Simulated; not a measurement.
## Electronic structure of Cd8Te7N (cell with a defect) in real space

Input file:

```
crystal:
  lattice:
    - [0.0, 6.6192623122, -6.6192623122]
    - [6.6192623122, 6.6192623122, 0.0]
    - [6.6192623122, 0.0, -6.6192623122]
  atoms:
    - { symbol: Cd, position: [0.5, 0.0, 0.5] }
    - { symbol: Cd, position: [0.5, 0.5, 0.5] }
    - { symbol: Cd, position: [-0.0070293147, 0.0044362192, 0.5114216332], spin: 0.2 }
    - { symbol: Cd, position: [0.0, 0.5, 0.5] }
    - { symbol: Cd, position: [0.5029690475, -0.0110023264, 0.001343217], spin: 0.2 }
    - { symbol: Cd, position: [0.5, 0.5, 0.0] }
    - { symbol: Cd, position: [0.0134365364, -0.013511632, -0.0105392525], spin: 0.2 }
    - { symbol: Cd, position: [0.0019533052, 0.5009056478, -0.0057699001], spin: 0.2 }
    - { symbol: "N", position: [0.1303346959, 0.1247522049, 0.1314993888], spin: 0.2 }
    - { symbol: Te, position: [0.125, 0.625, 0.125] }
    - { symbol: Te, position: [0.625, 0.125, 0.125] }
    - { symbol: Te, position: [0.625, 0.625, 0.125] }
    - { symbol: Te, position: [0.125, 0.125, 0.625] }
    - { symbol: Te, position: [0.125, 0.625, 0.625] }
    - { symbol: Te, position: [0.625, 0.125, 0.625] }
    - { symbol: Te, position: [0.625, 0.625, 0.625] }
  host:
    lattice:
      - [0.0, 3.3096311561, 3.3096311561]
      - [3.3096311561, 0.0, 3.3096311561]
      - [3.3096311561, 3.3096311561, 0.0]
    atoms:
      - { symbol: Cd, position: [0.0, 0.0, 0.0] }
      - { symbol: Te, position: [0.75, 0.75, 0.75] }
basis:
  ecutwfc: 420
  xc_grid: 2
kpoints:
  mp_grid: { grid: [3, 3, 3], shift: [0.0, 0.0, 0.0] }
hamiltonian:
  xc: pbe
scf:
  occupations: { method: gaussian, width: 0.01 }
output:
  forces: true
  stress: false
  eigenvalues: true
  populations: true
  charged_corrections:
    defect_position: [0.125, 0.125, 0.125]
    epsilon: [[12.6022, 0.0, 0.0], [0.0, 12.6022, 0.0], [0.0, 0.0, 12.6022]]
  write_density: true
  write_potential: true
  elf: true
  volumetric_format: npy
magnetization:
  spin_polarized: true
relax:
  adjacent_minimum: "off"
  f_tol: 0.025
  max_steps: 45
```

Command:

```sh
dft run input.yaml --threads 4 --pin off --max-ram 8192MiB --backend cpu --events-out ev --progress --plain --runs-dir out
```

The fields are those of the run's last geometry, not of the input's.

Spin-polarised.

Method: DFT PBE, scalar-relativistic, plane waves, PAW.

In a PAW calculation such maps are meaningful between the atoms, not at the nuclei.

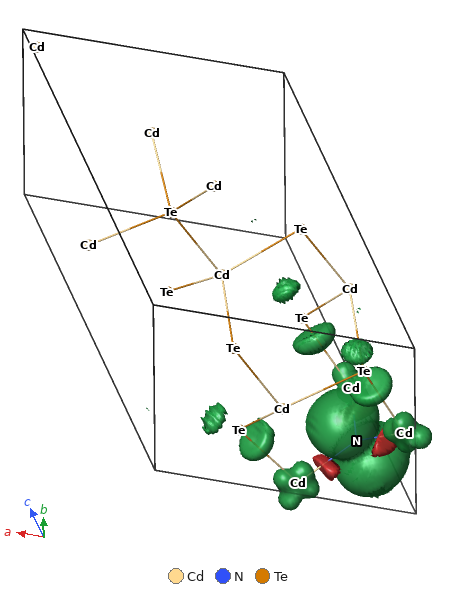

Figure 1. Isosurfaces of the spin density at +0.005 (green) and −0.005 e/Å³ (red), seen at an oblique angle. Sticks mark near contacts.

### Which atoms carry the moments, and with what signs?

The spin density sits on N: +0.7 μB in one cell of 16 atoms: a single local moment. The cell of the calculation (16 atoms) carries 1.0 μB of net spin moment.

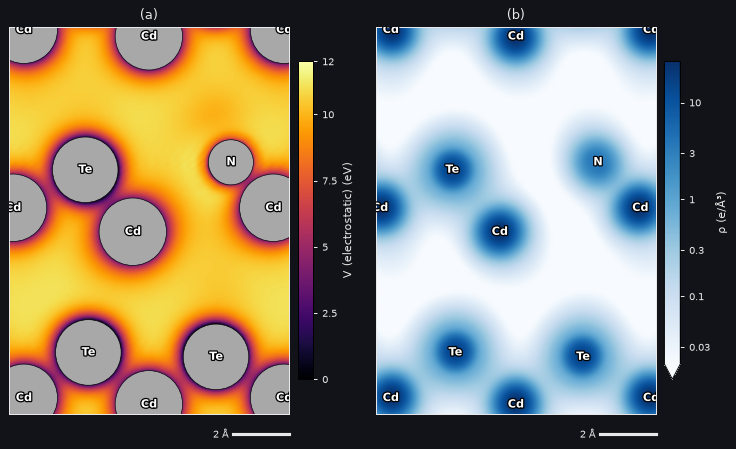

Figure 2. (a) electrostatic potential (local pseudopotential plus Hartree) felt by an electron; (b) valence electron density on the (011̄) plane of the calculation cell. Grey discs cover the atomic cores in the potential map.

### Describe what can be read from this map.

The plane passes through Cd, N and Te nuclei.
Cd–N (2.24 Å): ρ at the midpoint is about 0.52 e/Å³.
Cd–Te (2.81 Å): the density is about 0.35 e/Å³ at the midpoint.
Cd–Te (2.86 Å): ρ is about 0.33 e/Å³ halfway.
Cd–Te (2.93 Å): ρ is about 0.29 e/Å³ halfway.
Cd–Te (2.96 Å): ρ at the midpoint is about 0.28 e/Å³.
Between the atoms the lowest density in this plane is 0.005 e/Å³.
Outside the cores the potential energy rises away from the atoms and is highest about 2.6 Å from the nearest atoms; its zero is arbitrary.

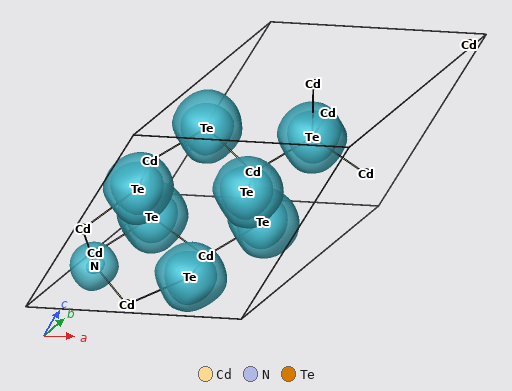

Figure 3. Isosurface of the electron localisation function at 0.6 (cyan), seen at an oblique angle. Only the valence region is drawn (cores and ρ < 0.01 e/Å³ removed). Sticks mark near contacts.

### Identify the bonds, lone pairs and shells in this picture.

The surface consists of one region wrapped around N (its valence shell) and seven regions wrapped around Te (the valence shell of each), counted in one cell of 16 atoms. Any copies at cell faces, edges or corners count once. Along the contacts the grid gives the following. Cd–N (2.24 Å): the ELF peaks at about 0.85 in the valence shell of N, 0.6 Å from its nucleus, and is about 0.20 at the midpoint (no localised pair shows between them). Cd–Te (2.81 Å): the ELF is about 0.50 at the midpoint.

### Metal or insulator at this level of theory?

It is gapped, with a Kohn–Sham gap of 0.27 eV on the k-point mesh (the band edges may lie off the mesh, which would make the gap smaller).

Cost: the PBE relaxation behind this (16 atoms in its input) took 21 min (wall time) on 4 threads of Intel Xeon 6975P-C (Granite Rapids), with a peak memory of 3.4 GiB. The machine was shared, so the time is rough. The program was a development build.
